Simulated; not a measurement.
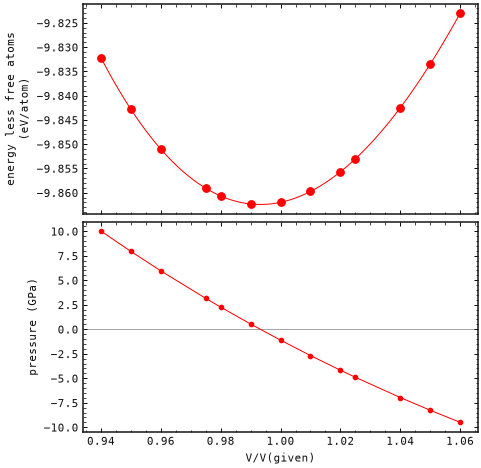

The picture above shows the energy less free atoms and pressure against V/V(given) for Nb, space group Fm-3m (No. 225).

The given structure:
```xyz
1
Lattice="0.0000 2.1150 2.1150 2.1150 0.0000 2.1150 2.1150 2.1150 0.0000" Properties=species:S:1:pos:R:3 pbc="T T T"
Nb    0.0000    0.0000    0.0000
```

How it was computed, with an electronic-structure code: periodic Kohn-Sham DFT of a crystal at fixed atoms, scaled to the stated factor times the given cell; pressure positive in compression, energy less spherical unpolarised free atoms. Level: PBE.

method all-electron LAPW; relativity scalar; k mesh 13×13×13; occupations Fermi–Dirac; smearing width 0.08 eV; basis error target 0.25 (meV/atom); nucleus Gaussian.

V(given) is 18.92 Å³/atom.

Question: What equilibrium volume and bulk modulus follow from the curve?

Answer: A third-order Birch–Murnaghan fit gives V0 = 18.79 Å³/atom, B0 = 165 GPa and B′ = 3.7.

Question: How does the pressure vary with V/V(given)?

Answer: It falls from 10.0 GPa at V/V(given) 0.940 to −9.5 GPa at 1.060, and changes sign near 0.993.

Timing: 13 timed runs behind this took 4 to 6.3 s of wall time each (median 4.7 s), on one thread of Intel Xeon 6975P-C (Granite Rapids). Launch command: `dft run input.yaml --threads 1 --pin off --max-ram 3072MiB --backend cpu --events-out ev --progress --plain --runs-dir out`. The hosts were shared with other jobs. The program was a development build.
